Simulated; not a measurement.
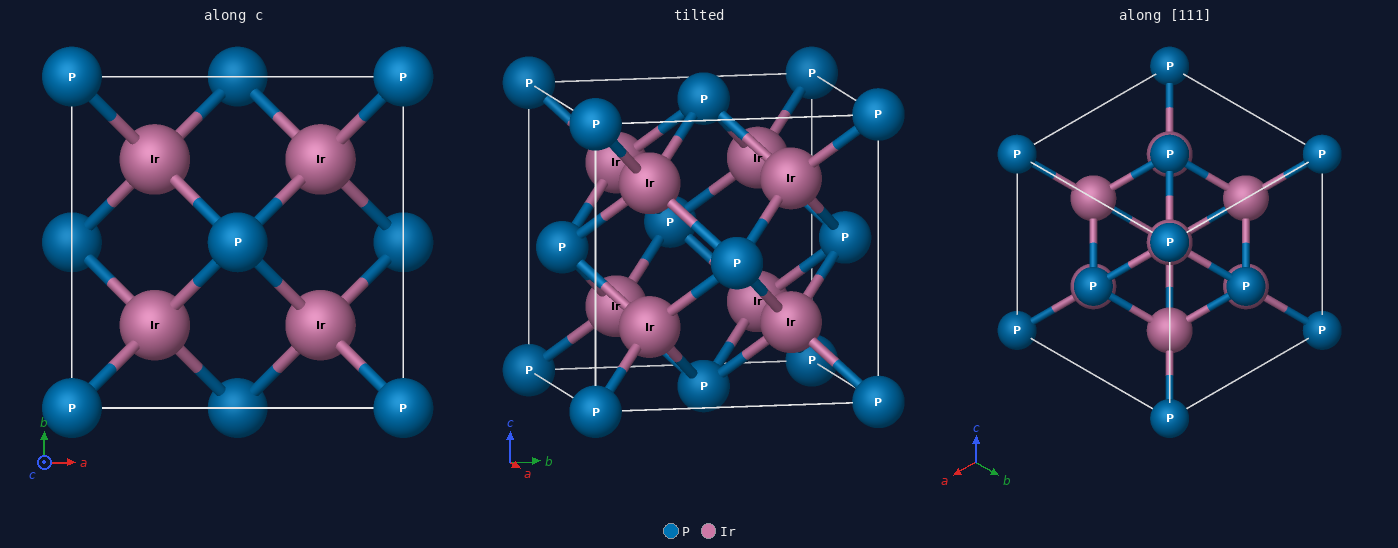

A ball-and-stick rendering, viewed along the c axis, slightly off an axis and along [111]. One conventional unit cell is outlined, and atoms on its boundary appear in each equivalent place.

The cell is given by a = 5.513 Å, b = 5.513 Å, c = 5.513 Å, α = 90.00°, β = 90.00°, γ = 90.00°.

A stick is drawn for Ir–P up to 3.01 Å (cut-off distances).

Determine the stoichiometry.

PIr$_{2}$. The cell holds 4 P, 8 Ir, counting shared atoms by their share.

Which of the Bravais lattices applies?

Face-centred cubic.

What are the neighbours of Ir?

Each Ir has four P in a tetrahedral arrangement at about 2.4 Å. Not all metal-metal contacts are counted.

Is the bonded network molecular, chain-like, layered or three-dimensional?

The bonds build a three-dimensional framework.

The cell started as a structure as deposited in the Crystallography Open Database. It was relaxed with the program, DFT PBE, scalar-relativistic, plane waves, PAW under a constraint or pressure on the cell, so some stress remains.

At this level of theory the cell isn't at rest (compressed, at 12 GPa), so its distances can differ from those at equilibrium, the more so the softer the solid.

The run behind this (3 atoms in its input) needed 27 s of wall time on one thread (processor not recorded). Launch command: `dft run input.yaml --threads 1 --pin off --max-ram 1331MiB --backend cpu --events-out ev --progress --plain --runs-dir out`. The program was a development build.
